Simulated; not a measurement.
Structure data:

```yaml
crystal:
  lattice:
    - [4.38360, 0.00000, 0.00000]
    - [0.00000, 4.38360, 0.00000]
    - [0.00000, 0.00000, 4.72080]
  atoms:
    - { symbol: Na, position: [0.50000, 0.00000, 0.00000] }
    - { symbol: Na, position: [0.00000, 0.50000, 0.00000] }
    - { symbol: Na, position: [0.00000, 0.00000, 0.50000] }
    - { symbol: Cl, position: [0.50000, 0.50000, 0.50000] }
    - { symbol: O, position: [0.00000, 0.00000, 0.00000] }
```

Summarise the structure in words.

Answer. The formula is Na3ClO. It is primitive tetragonal, space group P4/mmm (No. 123). Counting shared atoms by their share gives 3 Na, 1 Cl, 1 O, or 5 atoms. Around each Cl lie twelve Na in a cuboctahedral arrangement at 3.10 to 3.22 Å. The coordination shell of O holds six Na in a distorted octahedral arrangement at 2.19 to 2.36 Å. The bonds build a three-dimensional framework.

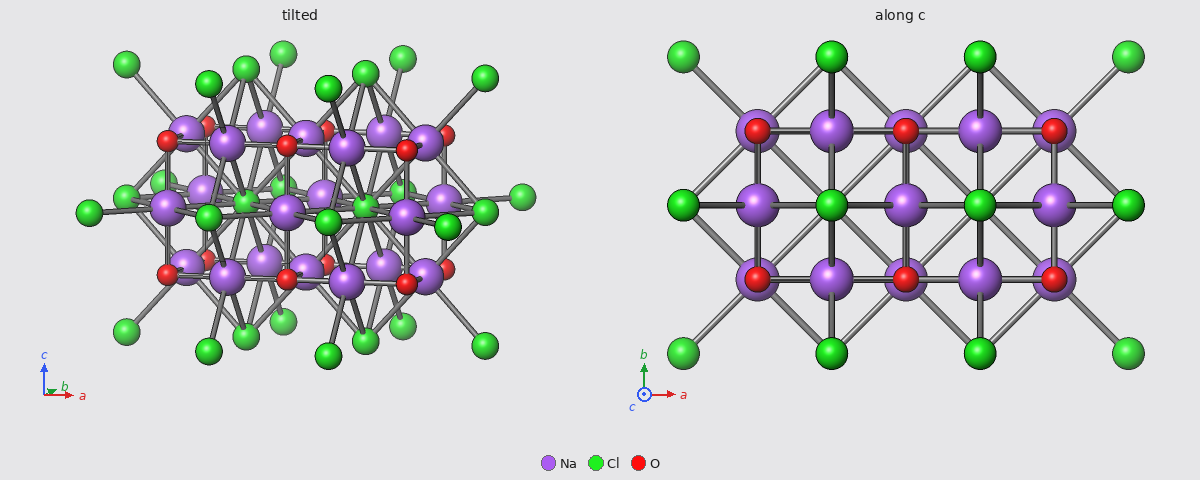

View slightly off an axis and along the c axis, drawn as a ball-and-stick model. The solid box is one conventional unit cell, and 2×1×1 cells are shown. A few atoms beyond the faces are included. Colours: sodium purple, chlorine green, oxygen red.

Starting structure: a structure as deposited in the Crystallography Open Database. The cell was then strained or its atoms displaced on purpose. It was run through an electronic-structure code as a DFT input.

Timing: the LDA single point behind this (5 atoms in its input) took 1.2 s on one thread (processor not recorded). The program was a development build.
